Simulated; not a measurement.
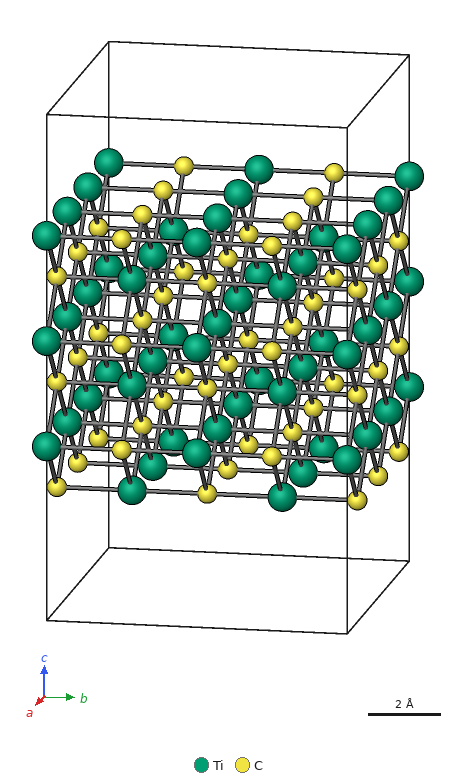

Figure 1. The structure (ball-and-stick view of the 3 × 2 repeat of the cell, with the vacuum cut short, seen slightly off an axis). An atom can appear more than once, as a periodic image. Near neighbours in the periodic cell (some may lie outside the picture): Ti has 4 C at 2.15 Å; C has 4 Ti at 2.15 Å; Ti has 6 C at 2.15 Å; C has 6 Ti at 2.15 Å.

# TiC: single-point calculation

TiC (slab, 12 atoms in the cell), computed with DFT PBEsol, scalar-relativistic, plane waves, PAW, no spin polarisation.

The structure derives from an entry of the Crystallography Open Database. It belongs to a series of runs on one base structure; here: repeats removed: 2. Figures and captions count atoms from 1; the log counts them from 0 in places.

The program's output
```
Engine: dft, aarch64-unknown-linux-gnu
Pseudopotentials: kind: paw
Pseudopotential: Ti, paw, valence charge 12, recommended cutoff 420 eV (normal), Ti.paw
Pseudopotential: C, paw, valence charge 4, recommended cutoff 420 eV (normal), C.paw
Functional definition: PBEsol
  exchange = pbesol_x
  correlation = pbesol_c
Crystal: 12 atoms, lattice volume = 294.437 Å³
Basis set: ecut = 420 eV, 5739 PW (Γ), exchange–correlation on 48×60×320 points (8 copies of the dense FFT grid, shifted against one another)
Bands: 60, of which v1, the nominal top of the filled ones, is band 48 counted from 1 (47 counted from 0)
Symmetry: 4 space group operations
k-points: 30 of 88
Non-local potential: Ti, projectors of the file, l = 0: 3, l = 1: 2, l = 2: 3, l = 3: 1
Non-local potential: C, projectors of the file, l = 0: 2, l = 1: 2, l = 2: 1
PAW form: soft (Blöchl's): semilocal exchange-correlation on the pseudo side does not see the compensation charge
PAW frozen core: Ti, regenerated for the run's functional, and the local potential with it (the file was generated under x = pbe(κ = 0.804, μ = 0.2195149727645171), c = pbe(β = 0.06672455060314922))
PAW frozen core: C, regenerated for the run's functional, and the local potential with it (the file was generated under x = pbe(κ = 0.804, μ = 0.2195149727645171), c = pbe(β = 0.06672455060314922))
PAW one-centre angular grid: Ti, 590 points (default); XC on 64 Gauss nodes
PAW one-centre angular grid: C, 110 points (default); XC on 64 Gauss nodes
Initial density: superposition of atomic densities (neutral atoms: chi_scale 0, normalization atom), corrected by the library's trained network
Initial wavefunctions: pseudopotential atomic-orbital guess
Functional: x = pbesol(κ = 0.804, μ = 0.12345679012345678), c = pbesol(β = 0.046)
SCF iter   1: F=—  HF=-16327.570066 eV  |F-HF|=—  |Δ(HF+E_count)|=         —  Δρ=6.76e-3  dr2=2.05e-1  ethr=1.77e-3  p=0.000 e·Å  D=6.80e-14 V/Å  ΔV_dip=-0.00 eV  dr2_dipole=5.41e-8  V_vac-E_F(+/−)=3.73/3.73 eV  ⟨swp⟩=7.4  Hψ=8046  notcnv=0
efield: sawtooth ramp at fractional position 0.9800 (placed from the atoms, in the widest stretch of the axis that holds none; the zero of the levels goes with the place), width 0.0400; the density the first Hamiltonian is built on has a dipole p = 0.000 e·Å; the dipole correction subtracts the counter field D = 6.80e-14 V/Å, which shifts the + side's vacuum level by -0.00 eV against the − side's; the planar-averaged density in the ramp window peaks in size at 3.6e-5 e/Å³
preconditioner: auto → LDOS  [metal: Δε(μ)=0.069 eV  Ē_g=6.058 eV  σ=0.100 eV  W_gap=0.37  n_scr=56 (ndim 8)  ℏωp=15.0 eV  f_vac=0.520  D(μ)=4.23/eV (n_scr^D=20)  β→1.0]
SCF iter   2: F=—  HF=-16327.560370 eV  |F-HF|=—  |Δ(HF+E_count)|=   9.70e-3  Δρ=5.18e-3  dr2=1.03e-1  ethr=2.13e-4  p=0.000 e·Å  D=1.43e-5 V/Å  ΔV_dip=-0.00 eV  dr2_dipole=5.22e-7  V_vac-E_F(+/−)=3.69/3.69 eV  ⟨swp⟩=2.1  Hψ=3023  notcnv=0  defer=130
SCF iter   3: F=—  HF=-16327.543351 eV  |F-HF|=—  |Δ(HF+E_count)|=   1.70e-2  Δρ=1.80e-3  dr2=1.25e-2  ethr=1.07e-4  p=-0.000 e·Å  D=-5.93e-6 V/Å  ΔV_dip=0.00 eV  dr2_dipole=6.18e-10  V_vac-E_F(+/−)=3.72/3.72 eV  ⟨swp⟩=2.0  Hψ=2617  notcnv=0  defer=130
SCF iter   4: F=—  HF=-16327.541664 eV  |F-HF|=—  |Δ(HF+E_count)|=   1.69e-3  Δρ=3.08e-4  dr2=4.62e-4  ethr=1.30e-5  p=-0.000 e·Å  D=-3.61e-6 V/Å  ΔV_dip=0.00 eV  dr2_dipole=3.41e-7  V_vac-E_F(+/−)=3.73/3.73 eV  ⟨swp⟩=2.1  Hψ=2390  notcnv=0  defer=130
SCF iter   5: F=—  HF=-16327.541905 eV  |F-HF|=—  |Δ(HF+E_count)|=   2.40e-4  Δρ=1.29e-4  dr2=6.55e-5  ethr=4.81e-7  p=-0.000 e·Å  D=-7.40e-7 V/Å  ΔV_dip=0.00 eV  dr2_dipole=5.61e-8  V_vac-E_F(+/−)=3.74/3.74 eV  ⟨swp⟩=2.8  Hψ=2926  notcnv=0  defer=130
SCF iter   6: F=—  HF=-16327.541781 eV  |F-HF|=—  |Δ(HF+E_count)|=   1.23e-4  Δρ=3.91e-5  dr2=5.05e-6  ethr=6.82e-8  p=-0.000 e·Å  D=-1.83e-6 V/Å  ΔV_dip=0.00 eV  dr2_dipole=1.24e-9  V_vac-E_F(+/−)=3.75/3.75 eV  ⟨swp⟩=2.0  Hψ=2697  notcnv=0  defer=129
SCF iter   7: F=—  HF=-16327.541786 eV  |F-HF|=—  |Δ(HF+E_count)|=   4.54e-6  Δρ=1.17e-5  dr2=6.05e-7  ethr=5.26e-9  p=-0.000 e·Å  D=-1.66e-7 V/Å  ΔV_dip=0.00 eV  dr2_dipole=4.96e-10  V_vac-E_F(+/−)=3.75/3.75 eV  ⟨swp⟩=2.6  Hψ=3159  notcnv=0  defer=129
SCF iter   8: F=-16327.541786 eV  HF=-16327.541786 eV  |F-HF|=4.85e-8  |Δ(HF+E_count)|=   3.48e-7  Δρ=3.72e-6  dr2=5.12e-8  ethr=1.04e-10  p=-0.000 e·Å  D=-3.25e-7 V/Å  ΔV_dip=0.00 eV  dr2_dipole=5.75e-15  V_vac-E_F(+/−)=3.75/3.75 eV  ⟨swp⟩=20.6  Hψ=15412  notcnv=0
SCF 1 converged in 8 iterations: F = -16327.541786 eV  dr2 = 5.12e-8
  greatest PAW one-centre occupation: 0.999 electrons in one spin orbital (limit 2), on the Ti atom at site 2 (counted from 0), in its partial waves of l = 0
```

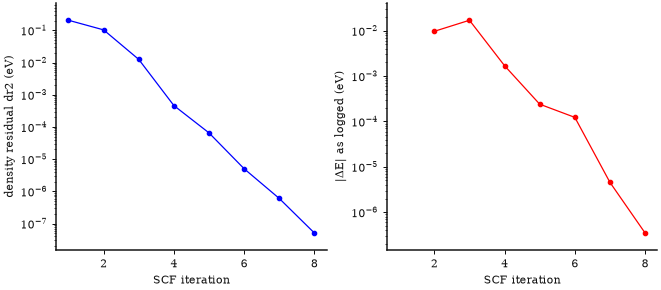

Figure 2. Convergence of the self-consistent field: density residual dr2 and size of the energy change against the SCF iteration. The residual falls at every step.

```
WARN: The output density's exchange-correlation potential varies sharply where the density is thin. Do not read a vacuum level from v_tot or v_xc, or from such a field of the output density. On a cell that repeats whose density bears no net charge and no dipole along the vacuum's axis use v_es (v_loc + v_h of the components); under efield.dipole_correction with no amplitude use v_es + v_field, which holds any external_charges[].barrier, or the levels of the report's work_function block, which leave it out; under a non-zero efield.amplitude the vacuum is tilted and has no level; on a cell that repeats and bears such a dipole with no correction it is tilted too, and efield.dipole_correction with no amplitude gives each side of its ramp a level where efield: is served; in a cell that repeats whose density bears a net charge (total_charge, or a fill off its count) it is curved and has none; of a slab under crystal.periodic whose density bears no net charge use v_es, which has a level on each side, short of where the two are joined; of another it falls or rises all the way out and has none; of a slab beside external_charges read slab_vacuum_level instead, which it has where they leave it neutral. The grid or the basis barely resolves most such structure, and the values can differ between equally converged runs; as a rule a tighter scf.convergence.dr2_threshold does not remove it. Where the density itself ripples (under the LDA too) a higher basis.ecutwfc lessens it. The files hold the spikes' plane waves up to the density's cutoff. Files: v_tot_of_output_density and the like, and their columns of v_z.tsv (output.write_potential); v_xc_of_output_density and the like, and their columns of v_comp_z.tsv (output.write_potential_components). Measured: with its Gaussian average of σ = 0.25 Å subtracted twice, the exchange-correlation potential is over 0.1 eV at 110 of the grid points where the equally averaged density (valence and model cores) is under 1e-3 e/Å³, and 0.442 eV at the most among them, at an averaged density of 1.8e-7 e/Å³. The input density's (outcome.potential() and, of a run that writes arrays, v_tot and v_xc) is over 0.1 eV, so measured, at 309 points of its own thin density, 0.151 eV at the most. See output.write_potential in the manual, Limitations
SCF converged after 8 iterations
Free energy (F): -16327.541786 eV
Harris-Foulkes:  -16327.541786 eV  (|F-HF|=4.85e-8)
Internal energy: -16327.518492 eV  (E = F + TS)
E sigma→0 (E₀):  -16327.530139 eV
Entropy (-TS):   -0.023294 eV (-1.941 meV/atom)
Fermi energy:    3.931330 eV
Dipole field:    D = -0.000000 V/Å  (p = -0.000001 e·Å, saw-weighted, corrected)
Work function:   Φ+ = 3.7495 eV   Φ− = 3.7495 eV
Levels:          The Fermi level and band energies are counted from a zero that moves with the ramp; work functions are not
--- Per-component energies (eV) ---
  E_band       = -1685.881581
  E_kinetic    = 2161.476174
  E_local      = -91072.138512  (includes V_loc(G=0)·N_el)
  E_nonlocal   = 205.434779
  E_hartree    = 44581.492733
  E_xc         = -871.297269
  E_vxc        = -1091.590033  (∫ρ·V_xc dr)
  E_paw        = -6698.811177  (= ΣΔE_a)
  E_vpaw       = -1052.043304  (= ΣTr[D̂ρ^β])
  E_aug_tail   = 0.000836  (compensation charges beyond the density's cutoff)
  E_efield     = 0.000000  (sawtooth field / dipole correction)
  E_vefield    = 0.000000  (∫n·V_field dr)
  E_ewald      = 35365.361034
  E_core_change = 0.962909  (= ΣΔE_core)
  E_smearing   = -0.023294  (= −TS)
  E_closure    = 0.000000  (closes the sum)
  Σ components = -16327.541786   (vs F -16327.541786, Δ=0.00e0)
--- Forces (eV/Å), atoms counted from 1 ---
  atom   1  Ti     0.00000000     0.00000000     2.43985210
  atom   2  C      0.00000000     0.00000000    -0.51475862
  atom   3  Ti     0.00000000     0.00000000    -0.42520659
  atom   4  C      0.00000000     0.00000000    -1.67647664
  atom   5  Ti     0.00000000     0.00000000     0.36505096
  atom   6  C      0.00000000     0.00000000     0.01095745
  atom   7  Ti     0.00000000     0.00000000    -0.36501648
  atom   8  C      0.00000000     0.00000000    -0.01099009
  atom   9  Ti     0.00000000     0.00000000     0.42521445
  atom  10  C      0.00000000     0.00000000     1.67647202
  atom  11  Ti     0.00000000     0.00000000    -2.43989501
  atom  12  C      0.00000000     0.00000000     0.51478945
  max |Σ_I F_I| component: 7.02e-6 eV/Å
--- Stress (GPa, compression-positive) ---
        0.516109       0.000000       0.000000
        0.000000      -6.551064       0.000000
        0.000000       0.000000      -3.052940
  P = ⅓ Tr σ = -3.0293 GPa (-30.293 kbar)
--- Band table (eV; the first three rows and the last of 30) ---
  k-point 0: bands = ["-52.8046", "-52.8045", "-52.3099", "-52.2501", "-52.1358", "-52.1325", "-29.3820", "-29.3794", "-29.1374", "-29.1373", "-28.9974", "-28.9900", "-28.8398", "-28.7681", "-28.7576", "-28.6520", "-28.6218", "-28.5638", "-28.5240", "-28.4819", "-28.4817", "-28.4302", "-28.4095", "-28.4063", "-8.2734", "-7.3332", "-6.1107", "-6.0529", "-5.4150", "-5.2023", "-0.4165", "-0.0209", "0.4666", "0.6831", "0.8488", "1.2572", "1.4075", "1.5756", "1.6066", "2.1825", "2.4698", "2.6286", "2.7220", "3.2071", "3.2459", "3.7823", "4.2590", "4.3288", "4.5816", "4.7198", "4.7746", "4.8380", "4.9592", "5.1157", "5.5652", "5.5908", "5.6413", "6.2995", "6.3170", "6.3378"]
  k-point 1: bands = ["-52.8044", "-52.8044", "-52.3070", "-52.2515", "-52.1368", "-52.1334", "-29.3848", "-29.3821", "-29.1368", "-29.1367", "-28.9939", "-28.9896", "-28.8614", "-28.7949", "-28.7356", "-28.6349", "-28.6166", "-28.5500", "-28.5250", "-28.5020", "-28.4595", "-28.4402", "-28.4124", "-28.4082", "-8.1533", "-7.2198", "-6.0519", "-6.0115", "-5.3789", "-5.1220", "-0.6215", "-0.2923", "0.2938", "0.5370", "0.9301", "1.1795", "1.4641", "1.5186", "1.5443", "2.0717", "2.3491", "2.5584", "2.6301", "2.9819", "3.0903", "3.7375", "3.7387", "4.1066", "4.3746", "4.5281", "4.7230", "4.8500", "5.2889", "5.3261", "5.3410", "5.5499", "5.8264", "6.2276", "6.3572", "6.5007"]
  k-point 2: bands = ["-52.8040", "-52.8040", "-52.2990", "-52.2558", "-52.1390", "-52.1358", "-29.3912", "-29.3885", "-29.1356", "-29.1355", "-28.9926", "-28.9889", "-28.8802", "-28.8415", "-28.7112", "-28.6095", "-28.6021", "-28.5294", "-28.5271", "-28.5028", "-28.4590", "-28.4489", "-28.4191", "-28.4133", "-7.8129", "-6.8998", "-6.1009", "-5.7568", "-5.3070", "-4.9236", "-1.0716", "-0.7763", "-0.0397", "0.1194", "1.0400", "1.0633", "1.3302", "1.3890", "1.4042", "1.7721", "2.0395", "2.4033", "2.4265", "2.4389", "2.4659", "2.9072", "3.6762", "3.8595", "3.9938", "4.3417", "4.7843", "4.9396", "5.3315", "5.5019", "5.6790", "5.7547", "6.1778", "6.2213", "6.3325", "6.4636"]
  k-point 29: bands = ["-52.7776", "-52.7776", "-52.2469", "-52.2469", "-52.1127", "-52.1127", "-29.4062", "-29.4062", "-29.3429", "-29.3429", "-28.9999", "-28.9998", "-28.9305", "-28.9305", "-28.7347", "-28.7347", "-28.6951", "-28.6951", "-28.5381", "-28.5381", "-28.4945", "-28.4945", "-28.4751", "-28.4751", "-5.5397", "-5.5397", "-5.2314", "-5.2314", "-4.2492", "-4.2492", "-1.6541", "-1.6541", "-0.6856", "-0.6856", "0.4350", "0.4350", "0.7464", "0.7465", "0.8500", "0.8500", "1.0911", "1.0911", "1.5349", "1.5349", "1.5471", "1.5471", "2.3701", "2.3701", "4.7425", "4.7425", "5.9252", "5.9252", "6.6711", "6.6711", "6.7225", "6.7225", "6.8125", "6.8125", "6.9971", "6.9971"]
```

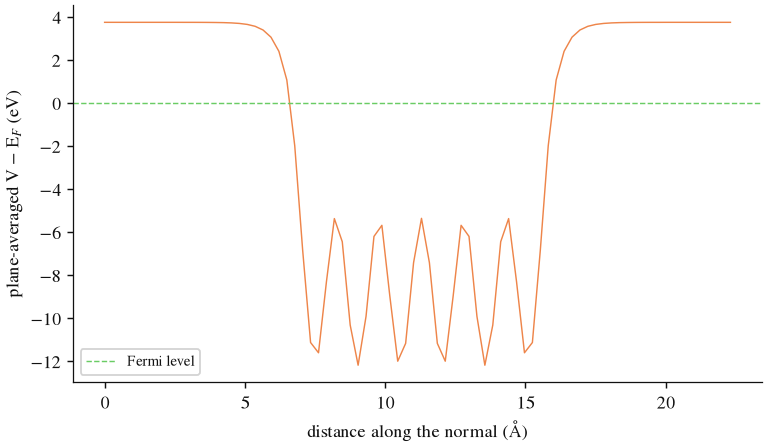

Figure 3. Plane average of the electrostatic potential energy of an electron across the cell, from the Fermi level. The vacuum level lies 3.75 eV above the Fermi level.

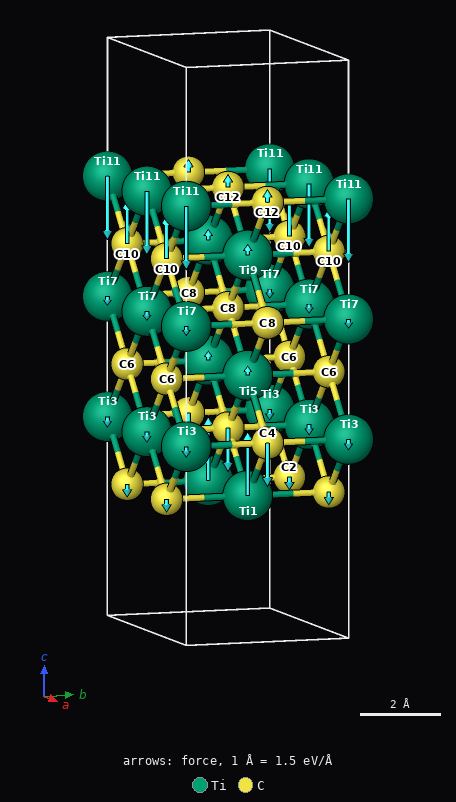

Figure 4. Forces on the atoms as teal arrows (ball-and-stick view of the 2 × 1 repeat of the cell, with the vacuum cut short, seen slightly off an axis; atoms are numbered from 1 in the order of the input); the smallest are left out. The largest act on Ti1, Ti11 (2.44 eV/Å); C4, C10 (1.68 eV/Å). The geometry is not a stationary point of this energy.

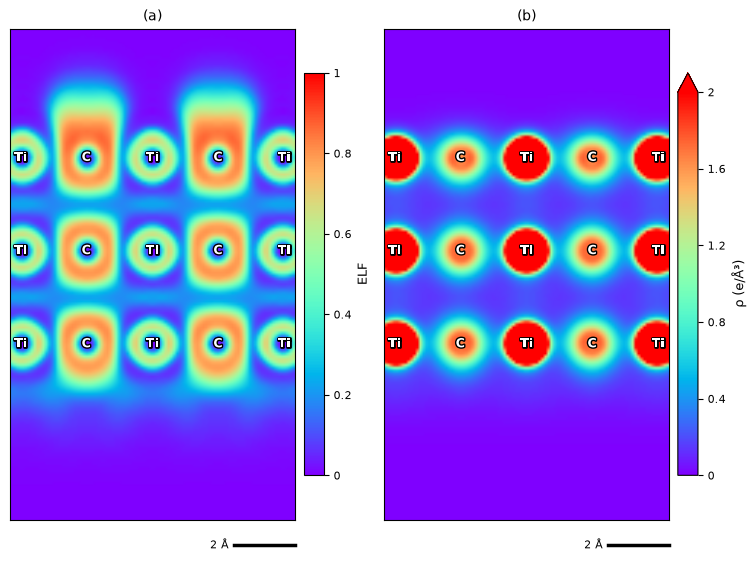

Figure 5. (a) ELF; (b) valence charge density (pseudo) on the (100) plane of the calculation cell, a cut from vacuum to vacuum. Ti–C (2.15 Å): the density is about 0.52 e/Å³ at the midpoint; the ELF is about 0.25 at the midpoint (a polar contact without a shared pair, in a metal). The density dies away to nearly zero in the vacuum. The strong features right at Ti lie inside the PAW spheres (semicore, d or f shells) and say nothing about bonding. The plotted fields are those of the smooth pseudo-waves, so they aren't physical inside the PAW spheres.

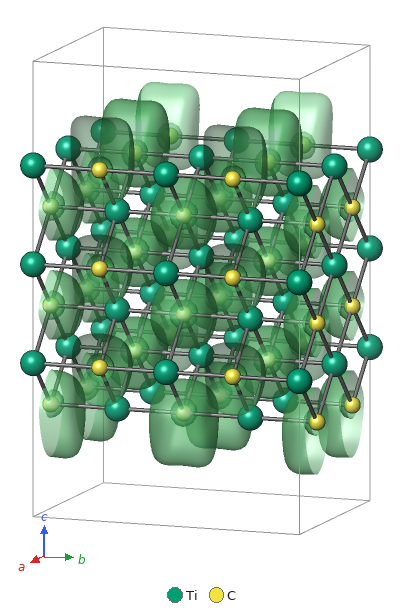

Figure 6. Isosurface of the electron localisation function at 0.6 (green), seen slightly off an axis. Only the valence region is drawn (cores and ρ < 0.01 e/Å³ removed). Sticks mark near contacts. Values along some short contacts: Ti–C (2.15 Å): the ELF is about 0.30 at the midpoint (no shared pair; the contact is polar).

This output came from the following input.

The input
```yaml
crystal:
  lattice:
    - [3.0358717261, 0.0, 0.0]
    - [0.0, 4.2933709686, 0.0]
    - [0.0, 0.0, 22.5896793152]
  atoms:
    - { symbol: Ti, position: [0.5, 0.5, 0.3320100253] }
    - { symbol: C, position: [0.5, 0.0, 0.3320100253] }
    - { symbol: Ti, position: [0.0, 0.0, 0.3992060152] }
    - { symbol: C, position: [0.0, 0.5, 0.3992060152] }
    - { symbol: Ti, position: [0.5, 0.5, 0.4664020051] }
    - { symbol: C, position: [0.5, 0.0, 0.4664020051] }
    - { symbol: Ti, position: [0.0, 0.0, 0.5335979949] }
    - { symbol: C, position: [0.0, 0.5, 0.5335979949] }
    - { symbol: Ti, position: [0.5, 0.5, 0.6007939848] }
    - { symbol: C, position: [0.5, 0.0, 0.6007939848] }
    - { symbol: Ti, position: [0.0, 0.0, 0.6679899747] }
    - { symbol: C, position: [0.0, 0.5, 0.6679899747] }
basis:
  ecutwfc: 420
kpoints:
  mp_grid: { grid: [11, 8, 1] }
hamiltonian:
  xc: pbesol
scf:
  occupations: { method: gaussian, width: 0.1 }
output:
  forces: true
  stress: true
  eigenvalues: true
  write_density: true
  write_potential: true
  elf: true
  volumetric_format: npy
efield:
  axis: 3
  dipole_correction: true
  ramp_width: 0.04
```

Launch command:
```bash
dft run input.yaml --threads 2 --pin off --max-ram 5120MiB --backend cpu --events-out ev --progress --plain --runs-dir out
```

Summary

| quantity | value |
| --- | --- |
| outcome | converged |
| electrons treated | 96 |
| free energy | −16327.5418 eV |
| work function, top face | 3.75 eV |
| work function, bottom face | 3.75 eV |
| Fermi energy | 3.931 eV |
| gap on the k-point mesh | none (metallic) |
| work function (upper face) | 3.75 eV |
| largest force (length of the vector) | 2.440 eV/Å |
| hardware | 2 threads of Arm Neoverse V2, 24 GiB of memory available, shared host |
| wall time | 34 s (CPU time 68 s) |
| peak memory | 0.73 GiB |

Warnings of the run: the exchange-correlation potential is rough where the density is thin.
